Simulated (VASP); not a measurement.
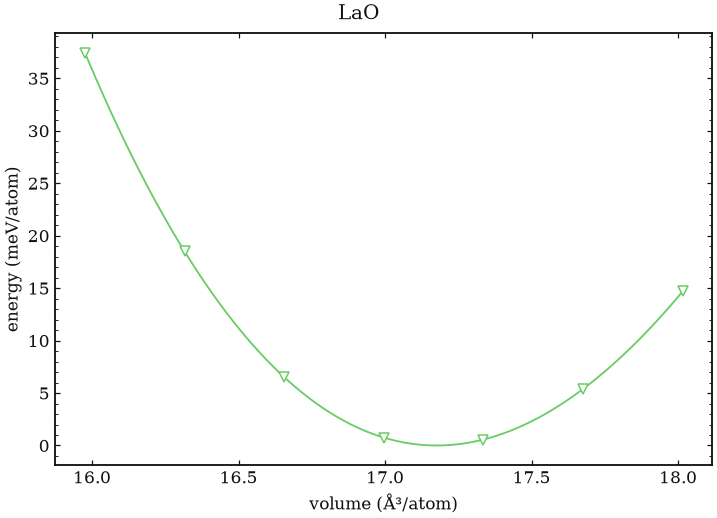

The picture above shows the energy against volume for LaO, space group Fm-3m (No. 225).

Starting cell:
```
CELL_PARAMETERS angstrom
0.00000 2.57106 2.57106
2.57106 0.00000 2.57106
2.57106 2.57106 0.00000
ATOMIC_POSITIONS crystal
La 0.00000 0.00000 0.00000
O 0.50000 0.50000 0.50000
```

How it was computed, with VASP 6.6.1: plane-wave DFT, no spin polarisation; energies at scaled volumes of the given cell, shape and fractions fixed, counted from the fit's minimum, third-order Birch-Murnaghan fit. Level: PBE.

- k mesh: 9×9×9
- occupations: Fermi–Dirac
- smearing width: 0.05 eV
- potentials: VASP PAW PBE potentials, recommended
- wave cutoff: 520 eV

This calculation gives: equilibrium volume 17.18 Å³/atom and bulk modulus 125 GPa.

Now La is replaced by Hg on all its sites, which gives HgO in the same structure. What happens?

The equilibrium volume falls from 17.18 to 15.05 Å³/atom (−12 %) and the bulk modulus falls from 125 to 112 GPa (−10 %).

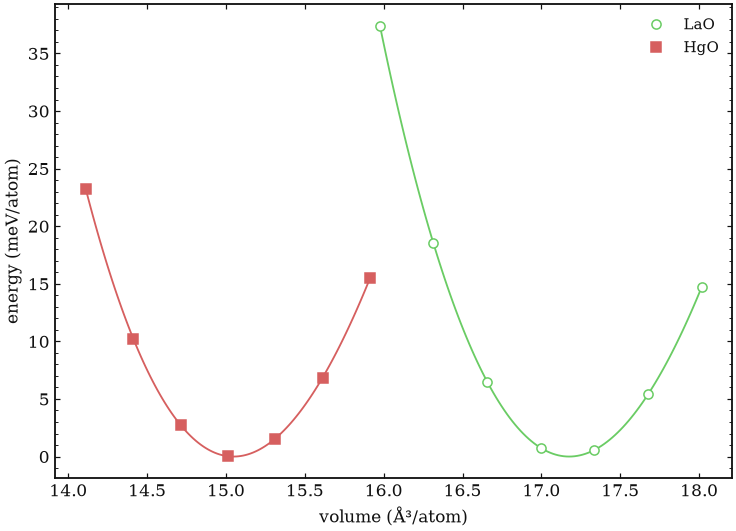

The two results together.

For HgO, limits of the calculation: spin-orbit coupling left out, heavy elements.

V0 and the bulk modulus come from third-order Birch–Murnaghan fits.

Wall time of the runs with 2 atoms in the input: PBE single point (2 runs), 9 to 53 s each; PBE equation of state (14 runs), 8.8 s to 5 min each. They ran on one MPI rank of Intel Xeon 6975P-C (Granite Rapids) or Intel Xeon Platinum 8375C (Ice Lake). Launch command: `mpirun -np 1 vasp_std > vasp.out`. This isn't a like-for-like benchmark. The hosts were shared, so the times are rough.
